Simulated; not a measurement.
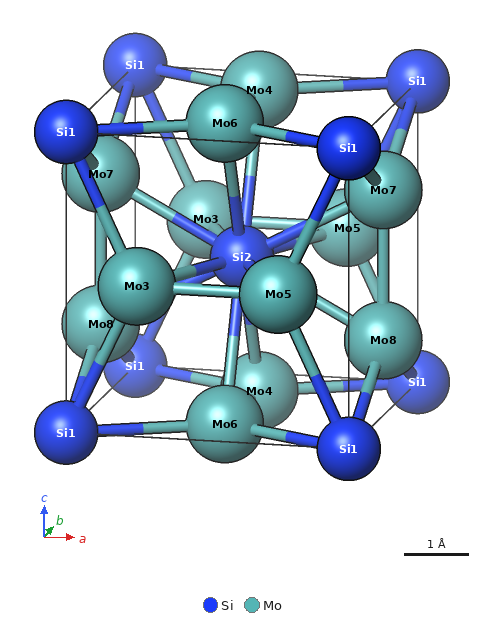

The input geometry of the first run (ball-and-stick view of the cell of the calculation, seen slightly off an axis; atoms are numbered from 1 in the order of the input). An atom can appear more than once, as a periodic image.

# Mo₃Si: a changed input and its effect

System: Mo₃Si (8 atoms in the cell).
Method of the first run: DFT PBEsol, scalar-relativistic, plane waves, PAW, no spin polarisation.

The structure derives from an entry of the Crystallography Open Database. Text and figures count atoms from 1; the logs count them from 0 in places.

### The input, the first run
```yaml
crystal:
  lattice:
    - [4.5698900571, 0.0, 0.0]
    - [0.0, 4.5698900571, 0.0]
    - [0.0, 0.0, 4.8615851671]
  atoms:
    - { symbol: Si, position: [0.0, 0.0, 0.0] }
    - { symbol: Si, position: [0.5, 0.5, 0.5] }
    - { symbol: Mo, position: [0.25, 0.0, 0.5] }
    - { symbol: Mo, position: [0.5, 0.75, 0.0] }
    - { symbol: Mo, position: [0.75, 0.0, 0.5] }
    - { symbol: Mo, position: [0.5, 0.25, 0.0] }
    - { symbol: Mo, position: [0.0, 0.5, 0.75] }
    - { symbol: Mo, position: [0.0, 0.5, 0.25] }
basis:
  ecutwfc: 420
kpoints:
  mp_grid: { grid: [8, 8, 8] }
hamiltonian:
  xc: pbesol
scf:
  occupations: { method: gaussian, width: 0.15 }
output:
  forces: true
  stress: true
  eigenvalues: true
```

Launched with:
```bash
dft run input.yaml --threads 2 --pin off --max-ram 5120MiB --backend cpu --events-out ev --progress --plain --runs-dir out
```

Hardware: 2 threads of Intel Xeon (Sapphire Rapids), 32 GiB of memory available, shared host.

### Output, shortened to warnings, some set-up lines, iterations and results (the first run)
```
Basis set: ecut = 420 eV, 1993 PW (Γ), exchange–correlation on 64×64×72 points (8 copies of the dense FFT grid, shifted against one another)
Symmetry: 16 space group operations
k-points: 75 of 512
Initial density: superposition of atomic densities (neutral atoms: chi_scale 0, normalization atom), corrected by the library's trained network
[...]
SCF iter   1: F=—  HF=-30628.752919 eV  |F-HF|=—  |Δ(HF+E_count)|=         —  Δρ=6.69e-3  dr2=2.37e-2  ethr=1.77e-3  ⟨swp⟩=5.3  Hψ=14934  notcnv=0
SCF iter   2: F=—  HF=-30628.750423 eV  |F-HF|=—  |Δ(HF+E_count)|=   2.50e-3  Δρ=3.75e-3  dr2=7.46e-3  ethr=2.57e-5  ⟨swp⟩=2.6  Hψ=7720  notcnv=0
SCF iter   3: F=—  HF=-30628.749508 eV  |F-HF|=—  |Δ(HF+E_count)|=   9.15e-4  Δρ=4.25e-4  dr2=2.12e-4  ethr=8.11e-6  ⟨swp⟩=2.1  Hψ=5646  notcnv=0
SCF iter   4: F=—  HF=-30628.749445 eV  |F-HF|=—  |Δ(HF+E_count)|=   6.30e-5  Δρ=7.14e-5  dr2=5.44e-6  ethr=2.31e-7  ⟨swp⟩=2.0  Hψ=5643  notcnv=0
SCF iter   5: F=—  HF=-30628.749464 eV  |F-HF|=—  |Δ(HF+E_count)|=   1.86e-5  Δρ=1.68e-5  dr2=2.28e-7  ethr=5.91e-9  ⟨swp⟩=2.1  Hψ=7001  notcnv=0
SCF iter   6: F=-30628.749464 eV  HF=-30628.749464 eV  |F-HF|=4.76e-9  |Δ(HF+E_count)|=   3.68e-8  Δρ=2.52e-6  dr2=7.39e-9  ethr=1.09e-10  ⟨swp⟩=8.2  Hψ=15467  notcnv=0
SCF 1 converged in 6 iterations: F = -30628.749464 eV  dr2 = 7.39e-9
SCF converged after 6 iterations
Free energy (F): -30628.749464 eV
Harris-Foulkes:  -30628.749464 eV  (|F-HF|=4.76e-9)
Internal energy: -30628.710341 eV  (E = F + TS)
E sigma→0 (E₀):  -30628.729902 eV
Entropy (-TS):   -0.039123 eV (-4.890 meV/atom)
Fermi energy:    23.015527 eV
--- Per-component energies (eV) ---
  E_band       = -62.200374
  E_kinetic    = 2796.301611
  E_local      = -4944.812418  (includes V_loc(G=0)·N_el)
  E_nonlocal   = 930.173543
  E_hartree    = 1769.481434
  E_xc         = -1228.087567
  E_vxc        = -1496.698079  (∫ρ·V_xc dr)
  E_paw        = -19868.528569  (= ΣΔE_a)
  E_vpaw       = -886.130264  (= ΣTr[D̂ρ^β])
  E_aug_tail   = 0.000224  (compensation charges beyond the density's cutoff)
  E_ewald      = -10084.557517
  E_core_change = 1.318917  (= ΣΔE_core)
  E_smearing   = -0.039123  (= −TS)
  E_closure    = 0.000000  (closes the sum)
  Σ components = -30628.749464   (vs F -30628.749464, Δ=0.00e0)
--- Forces (eV/Å), atoms counted from 1 ---
  atom   1  Si    -0.00000000    -0.00000000     0.00000000
  atom   2  Si    -0.00000000     0.00000000     0.00000000
  atom   3  Mo     0.02309437     0.00000000     0.00000000
  atom   4  Mo     0.00000000     0.02309437     0.00000000
  atom   5  Mo    -0.02309437     0.00000000     0.00000000
  atom   6  Mo     0.00000000    -0.02309437     0.00000000
  atom   7  Mo     0.00000000     0.00000000    -0.00000000
  atom   8  Mo     0.00000000     0.00000000     0.00000000
  max |Σ_I F_I| component: 4.16e-17 eV/Å
--- Stress (GPa, compression-positive) ---
       54.854708       0.000000       0.000000
        0.000000      54.854708       0.000000
        0.000000       0.000000      23.523145
  P = ⅓ Tr σ = 44.4109 GPa (444.109 kbar)
```

For the second run the input was changed thus:
```diff
-    - [4.5698900571, 0.0, 0.0]
-    - [0.0, 4.5698900571, 0.0]
+    - [5.1532802771, 0.0, 0.0]
+    - [0.0, 5.1532802771, 0.0]
```

Predict how the results change.

With the same functional and potentials, the second run lies 78.2 meV per atom lower. The pressure goes from 44.41 to −23.38 GPa. The largest force goes from 0.023 to 0.070 eV/Å. The volume per atom goes from 12.69 to 16.14 Å³. The number of SCF iterations is the same. The plane waves at Γ go from 1993 to 2529.

### Output, shortened to warnings, some set-up lines, iterations and results (the second run)
```
Basis set: ecut = 420 eV, 2529 PW (Γ), exchange–correlation on 72×72×72 points (8 copies of the dense FFT grid, shifted against one another)
Symmetry: 16 space group operations
k-points: 75 of 512
Initial density: superposition of atomic densities (neutral atoms: chi_scale 0, normalization atom), corrected by the library's trained network
[...]
SCF iter   1: F=—  HF=-30629.384583 eV  |F-HF|=—  |Δ(HF+E_count)|=         —  Δρ=6.42e-3  dr2=3.46e-2  ethr=1.77e-3  ⟨swp⟩=5.2  Hψ=13994  notcnv=0
SCF iter   2: F=—  HF=-30629.378014 eV  |F-HF|=—  |Δ(HF+E_count)|=   6.57e-3  Δρ=3.28e-3  dr2=8.72e-3  ethr=3.76e-5  ⟨swp⟩=2.9  Hψ=8010  notcnv=0
SCF iter   3: F=—  HF=-30629.375350 eV  |F-HF|=—  |Δ(HF+E_count)|=   2.66e-3  Δρ=4.39e-4  dr2=1.99e-4  ethr=9.48e-6  ⟨swp⟩=2.3  Hψ=7106  notcnv=0
SCF iter   4: F=—  HF=-30629.375321 eV  |F-HF|=—  |Δ(HF+E_count)|=   2.95e-5  Δρ=7.27e-5  dr2=5.96e-6  ethr=2.16e-7  ⟨swp⟩=2.0  Hψ=5633  notcnv=0
SCF iter   5: F=—  HF=-30629.375320 eV  |F-HF|=—  |Δ(HF+E_count)|=   9.18e-7  Δρ=1.14e-5  dr2=9.71e-8  ethr=6.47e-9  ⟨swp⟩=2.0  Hψ=5842  notcnv=0
SCF iter   6: F=-30629.375320 eV  HF=-30629.375320 eV  |F-HF|=2.18e-9  |Δ(HF+E_count)|=   7.87e-9  Δρ=1.58e-6  dr2=3.76e-9  ethr=1.06e-10  ⟨swp⟩=6.7  Hψ=16519  notcnv=0
SCF 1 converged in 6 iterations: F = -30629.375320 eV  dr2 = 3.76e-9
SCF converged after 6 iterations
Free energy (F): -30629.375320 eV
Harris-Foulkes:  -30629.375320 eV  (|F-HF|=2.18e-9)
Internal energy: -30629.321629 eV  (E = F + TS)
E sigma→0 (E₀):  -30629.348475 eV
Entropy (-TS):   -0.053690 eV (-6.711 meV/atom)
Fermi energy:    17.434277 eV
--- Per-component energies (eV) ---
  E_band       = -539.376929
  E_kinetic    = 2715.614640
  E_local      = -5951.046940  (includes V_loc(G=0)·N_el)
  E_nonlocal   = 916.117918
  E_hartree    = 2056.653647
  E_xc         = -1199.227452
  E_vxc        = -1458.628094  (∫ρ·V_xc dr)
  E_paw        = -19859.946592  (= ΣΔE_a)
  E_vpaw       = -874.741088  (= ΣTr[D̂ρ^β])
  E_aug_tail   = 0.000222  (compensation charges beyond the density's cutoff)
  E_ewald      = -9308.805991
  E_core_change = 1.318917  (= ΣΔE_core)
  E_smearing   = -0.053690  (= −TS)
  E_closure    = 0.000000  (closes the sum)
  Σ components = -30629.375320   (vs F -30629.375320, Δ=0.00e0)
--- Forces (eV/Å), atoms counted from 1 ---
  atom   1  Si    -0.00000000     0.00000000     0.00000000
  atom   2  Si    -0.00000000     0.00000000     0.00000000
  atom   3  Mo    -0.06990110     0.00000000     0.00000000
  atom   4  Mo     0.00000000    -0.06990110     0.00000000
  atom   5  Mo     0.06990110     0.00000000     0.00000000
  atom   6  Mo     0.00000000     0.06990110     0.00000000
  atom   7  Mo     0.00000000     0.00000000     0.00000000
  atom   8  Mo     0.00000000     0.00000000     0.00000000
  max |Σ_I F_I| component: 1.39e-17 eV/Å
--- Stress (GPa, compression-positive) ---
      -28.152284       0.000000       0.000000
        0.000000     -28.152284       0.000000
        0.000000       0.000000     -13.832366
  P = ⅓ Tr σ = -23.3790 GPa (-233.790 kbar)
```

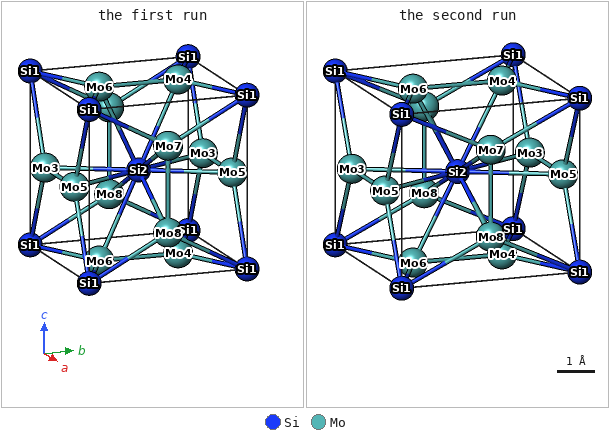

The two input geometries at one scale (ball-and-stick view of the cell of the calculation, seen slightly off an axis). No atom moves by more than 0.005 Å relative to the cell. The drawn cell changes as follows: a = b 4.570 → 5.153 Å (+12.8 %), c stays at 4.862 Å; the volume changes by +27.2 %. Among the contacts that change: Si1–Mo4 2.555 → 2.881 Å, Mo3–Mo5 2.285 → 2.577 Å, Si1–Mo7 2.588 → 2.849 Å, Si1–Mo3 2.686 → 2.751 Å.

### The two runs side by side

```csv
quantity,the first run,the second run
outcome,converged,converged
free energy per atom (eV),−3828.5937,−3828.6719
"energy per atom, smearing taken to zero (eV)",−3828.5912,−3828.6686
gap on the mesh (eV),0.00,0.00
pressure (GPa),44.41,−23.38
volume per atom (Å³),12.69,16.14
largest force (eV/Å),0.023,0.070
SCF iterations,6,6
irreducible k-points,75,75
plane waves at Γ,1993,2529
wall time (shared host),9.8 s,12 s
```
